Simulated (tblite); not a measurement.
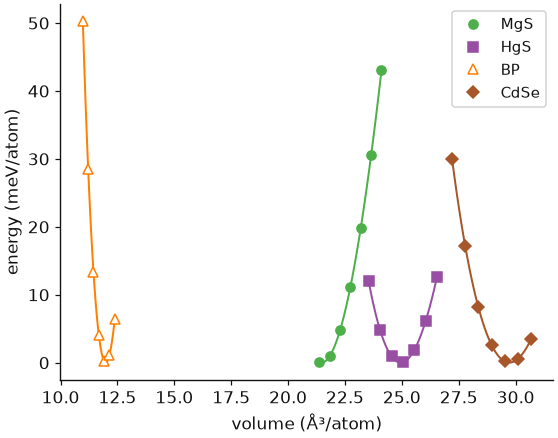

Energy against volume, with one curve for each compound, for BP, CdSe, HgS and MgS (all in space group F-43m (No. 216)).

The fitted equilibrium volumes, smallest first, are BP 11.985, MgS 21.471, HgS 24.953, CdSe 29.728 Å³/atom. The fitted bulk moduli, smallest first, are CdSe 38.4, HgS 43.9, MgS 53.2, BP 164.4 GPa.

Method: tight-binding or semiempirical theory, no spin polarisation; energies at scaled volumes of the given cell, shape and fractions fixed, counted from the fit's minimum, third-order Birch-Murnaghan fit (tblite 0.8.0). Level: GFN1-xTB.

```json
{"setting": "k mesh", "value": "1×1×1"}
{"setting": "occupations", "value": "Fermi–Dirac"}
{"setting": "smearing width", "value": "0.05 eV"}
{"setting": "potentials", "value": "the method's own minimal valence basis"}
```

Caveats: gamma point supercell; spin-orbit coupling left out, heavy elements (HgS).

Timing: 31 timed runs behind this took 4.7 to 54 s of wall time each (median 7.1 s), on one thread of Arm Neoverse V1 or Arm Neoverse V2. The hosts were shared with other jobs.
